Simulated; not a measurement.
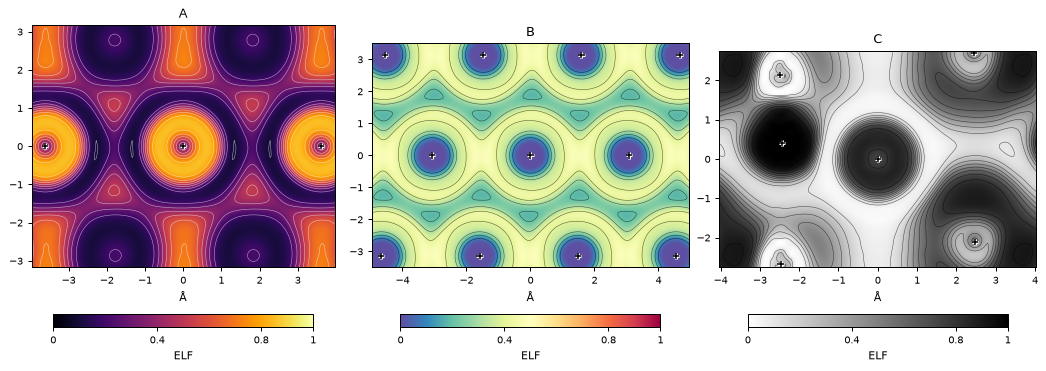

The ELF of 3 systems, each on a plane through atoms (crosses mark nuclei in the plane).

Computed with DFT PBE, scalar-relativistic, plane waves, PAW.

System 1: Y, the (100) plane of the conventional cell. Space group P-1; changed on purpose from its base cell (all atoms moved at random, cell strained at random).

```xyz
2
Lattice="-1.8229 -3.1194 0.0054 -1.8247 3.1204 0.0056 0.0172 -0.0002 -5.6398" Properties=species:S:1:pos:R:3 pbc="T T T"
Y    -1.8468   -1.0782   -4.2510
Y    -1.7836    1.0790   -1.3777
```

System 2: Sb, the (101̄) plane of the conventional cell. Space group P-1; a structure from a database of computed crystals, not necessarily the ambient phase; changed on purpose from its base cell (all atoms moved at random, cell strained at random); computed pressure about 10 GPa in this cell; computed without spin polarisation.

```cif
data_structure
_symmetry_space_group_name_H-M 'P 1'
_symmetry_Int_Tables_number 1
_cell_length_a 3.0069
_cell_length_b 3.0691
_cell_length_c 3.3053
_cell_angle_alpha 115.461
_cell_angle_beta 113.332
_cell_angle_gamma 91.097
_cell_volume 24.62
loop_
_atom_site_label
_atom_site_type_symbol
_atom_site_fract_x
_atom_site_fract_y
_atom_site_fract_z
_atom_site_occupancy
Sb1 Sb 0.00000 0.00000 0.00000 1
```

System 3: CaAlSiH, the (010) plane of the conventional cell. Space group Cm; a structure from a database of computed crystals, not necessarily the ambient phase; changed on purpose from its base cell (strained and moved within a subgroup); not relaxed (largest force 0.4 eV/Å); computed pressure about −3 GPa in this cell.

```cif
data_structure
_symmetry_space_group_name_H-M 'P 1'
_symmetry_Int_Tables_number 1
_cell_length_a 7.3674
_cell_length_b 4.1579
_cell_length_c 4.8138
_cell_angle_alpha 90.001
_cell_angle_beta 90.249
_cell_angle_gamma 90.000
_cell_volume 147.46
loop_
_atom_site_label
_atom_site_type_symbol
_atom_site_fract_x
_atom_site_fract_y
_atom_site_fract_z
_atom_site_occupancy
Ca1 Ca 0.50020 0.50000 0.00474 1
Ca2 Ca 0.00020 0.00000 0.00474 1
Al1 Al 0.66264 0.00000 0.44911 1
Al2 Al 0.16264 0.50000 0.44911 1
Si1 Si 0.83403 0.50000 0.56539 1
Si2 Si 0.33403 0.00000 0.56539 1
H1 H 0.66980 0.00000 0.08745 1
H2 H 0.16980 0.50000 0.08745 1
```

Which map belongs to which system?

Answer. Panel A is system 1, Y: the plane holds Y. Panel B is system 2, Sb: the plane holds Sb. Sb–Sb (3.07 Å): the ELF is about 0.45 at the midpoint. Panel C is system 3, CaAlSiH: the plane holds Ca, Al, Si and H. Al–H (1.74 Å): the ELF climbs to about 1 towards the hydrogen.

Timing: 3 timed runs behind this (PBE single point) needed 60 s to 2.3 min of wall time each, on one thread (processor not recorded). Launch command: `dft run input.yaml --threads 1 --pin off --max-ram 1331MiB --backend cpu --events-out ev --progress --plain --runs-dir out`. The program was a development build.
